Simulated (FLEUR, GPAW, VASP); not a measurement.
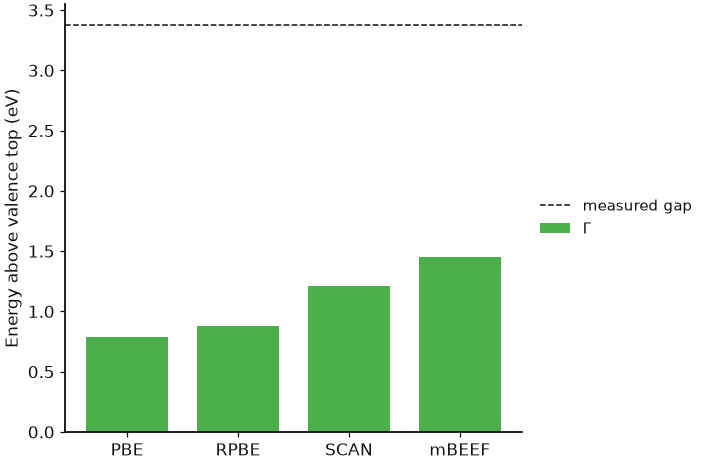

Lowest conduction level at Γ, counted from the valence-band top at Γ, by several methods on one cell of wurtzite ZnO, space group P6_3mc (No. 186), 4 atoms in the cell; a = 3.249 Å, c = 5.206 Å (hexagonal axes). All runs are without spin-orbit coupling and carry no moments. The dashed line is the measured gap, 3.38 eV (doi:10.1021/acsomega.3c06556).

How far does each method lie from the measured gap?

The misses are −2.59 eV for PBE, −2.50 eV for RPBE, −2.17 eV for SCAN and −1.93 eV for mBEEF. mBEEF is closest on these settings. The measured value also holds zero-point and thermal shifts, which these runs lack.

How do the methods rank at Γ?

From low to high: PBE 0.79, RPBE 0.88, SCAN 1.21, mBEEF 1.45 eV.

| method | program | Γ (eV) |
| --- | --- | --- |
| PBE | VASP | 0.79 |
| RPBE | VASP | 0.88 |
| SCAN | FLEUR | 1.21 |
| mBEEF | GPAW | 1.45 |

Settings. PBE: VASP PAW PBE potentials, release 64 (Zn, O), 11×11×6 k mesh, 800 eV cutoff, Gaussian smearing of 0.01 eV (VASP 6.6.1). RPBE: VASP PAW PBE potentials, release 64 (Zn, O), 9×9×5 k mesh, 520 eV cutoff, Fermi-Dirac smearing of 0.05 eV (VASP 6.6.1). SCAN: all-electron, 9×9×5 k mesh, Fermi-Dirac smearing of 0.05 eV (FLEUR MaX-R8.1 (later development tree)). mBEEF: GPAW PAW data sets (gpaw-data 1.2.1), 6×6×3 k mesh, 800 eV cutoff, Fermi-Dirac smearing of 0.05 eV (GPAW).

These are four of the 21 methods that were run on this cell. The runs come from different programs and meshes, which adds differences of its own. LDA, GGA and most meta-GGA functionals understate gaps. RPBE and mBEEF: the PAW data sets were made with another functional. SCAN: the meta-GGA is that of a development version, with a GGA for the radial functions and cores and without core tails. mBEEF: the k mesh is coarse.

Time and hardware: mBEEF band structure in GPAW, 4.4 min on one thread. The hosts were shared with other jobs.
